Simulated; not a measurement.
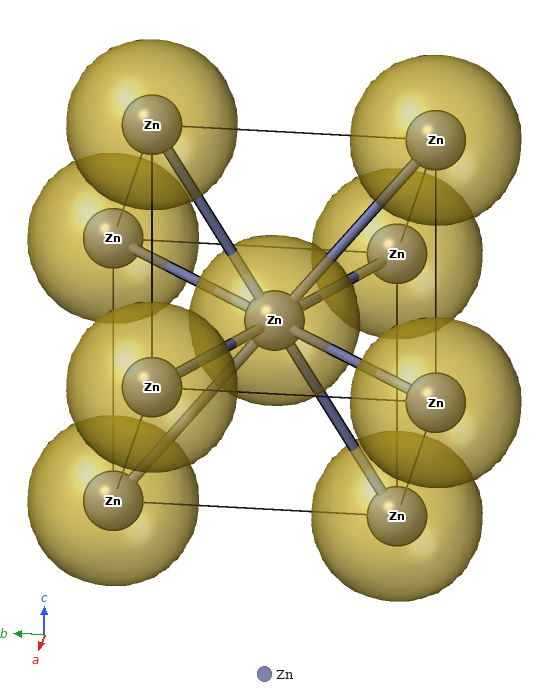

The picture shows: Zn. Isosurface of the valence electron density at 0.4 e/Å³ (yellow), seen at an oblique angle. Sticks mark near contacts.

Space group Im-3m; a structure from a database of computed crystals, not necessarily the ambient phase; computed pressure about −3 GPa in this cell.

These are results of Kohn-Sham DFT of a periodic cell, HSE06 with D4, built-in PAW, not measurements.

Core electrons are frozen (PAW), and the valence fields are smoothed inside the atomic spheres.

```
Zn
1.0
     3.13807    0.00000    0.00000
     0.00000    3.13807    0.00000
     0.00000    0.00000    3.13807
Zn
2
Cartesian
  0.0000 0.0000 0.0000
  1.5690 1.5690 1.5690
```

### How is the density connected at this value?

At this value the density breaks into separate islands; it holds about 80 % of the electrons treated as valence. It bridges none of the near contacts. It is pinched off along the shortest Zn–Zn (2.72 Å) contacts. On the grid the lowest density along these lines, outside the cores, is 0.2 e/Å³ (Zn–Zn, 2.72 Å).

### Does the calculation give a band gap?

It has no gap at the Fermi level in this calculation.

Run time: the run behind this needed 42 s of wall time on one thread of Arm Neoverse V1, with a peak memory of 1 GiB. Launch command: `dft run input.yaml --threads 1 --pin off --max-ram 2560MiB --backend cpu --events-out ev --progress --plain --runs-dir out`. The host was shared, so the time is rough. The program was a development build.
